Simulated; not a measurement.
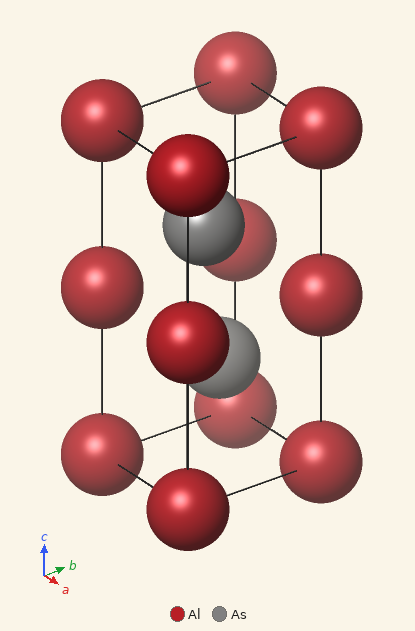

An orthographic spheres-only view of the structure, slightly off an axis. The lines enclose the simulation cell; boundary atoms appear with their images.

The program read this input:
```yaml
crystal:
  lattice:
    - [3.7909748133, 2.9e-09, 0.0]
    - [-1.8954874091, 3.2830804919, 0.0]
    - [0.0, 0.0, 5.9649564237]
  atoms:
    - { symbol: Al, position: [0.0, 0.0, 0.5] }
    - { symbol: Al, position: [0.0, 0.0, 0.0] }
    - { symbol: As, position: [0.6666666667, 0.3333333333, 0.75] }
    - { symbol: As, position: [0.3333333333, 0.6666666667, 0.25] }
basis:
  ecutwfc: 420
kpoints:
  mp_grid: { grid: [12, 12, 8] }
  band_path:
    path:
      - [[0.0, 0.0, 0.0], [0.5, 0.0, 0.0], [0.33333333, 0.33333333, 0.0], [0.0, 0.0, 0.0], [0.0, 0.0, 0.5], [0.5, 0.0, 0.5], [0.33333333, 0.33333333, 0.5], [0.0, 0.0, 0.5]]
      - [[0.5, 0.0, 0.5], [0.5, 0.0, 0.0]]
      - [[0.33333333, 0.33333333, 0.5], [0.33333333, 0.33333333, 0.0]]
    npoints: 14
hamiltonian:
  xc: pbe
scf:
  occupations: { method: gaussian, width: 0.1 }
  n_extra_bands: 10
output:
  forces: true
  stress: true
  eigenvalues: true
  populations: true
  dos: { projected: true, de: 0.02, nscf_kmesh: { grid: [15, 15, 10] } }
  bader: true
  write_density: true
  write_potential: true
  elf: true
  volumetric_format: npy
```
Run as:
```sh
dft run input.yaml --threads 1 --pin off --max-ram 2560MiB --backend cpu --events-out ev --progress --plain --runs-dir out
```

Calculation details: DFT PBE, scalar-relativistic, plane waves, PAW; 420 eV cutoff, a 12×12×8 grid in reciprocal space, Gaussian smearing of 0.1 eV, no spin polarisation.

Question: What are the atomic charges by Bader's partition?

Answer: Al +1.81 e; As -1.81 e.

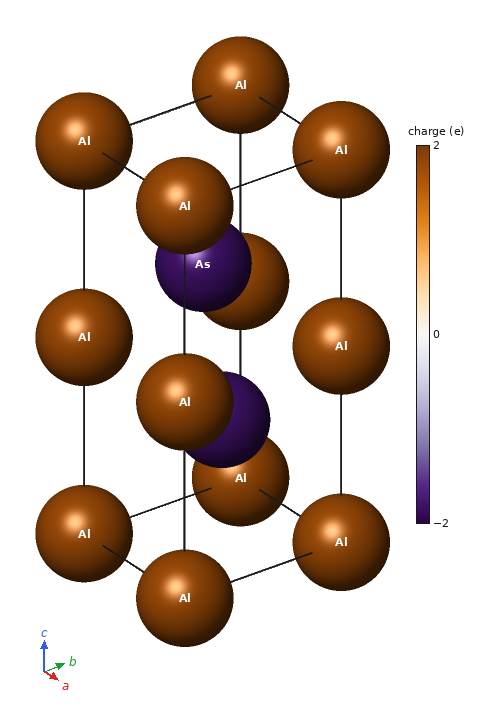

The atoms coloured by those charges.

The cell started as a structure listed in the Materials Project. Earlier steps of the study may have refined or changed the cell and positions. It went into a calculation with the program.

Time and hardware: a run of the PBE single point behind this (4 atoms in its input) needed 58 s of wall time on one thread of Arm Neoverse V1, with a peak memory of 0.46 GiB. The host was shared, and the program was a development build.
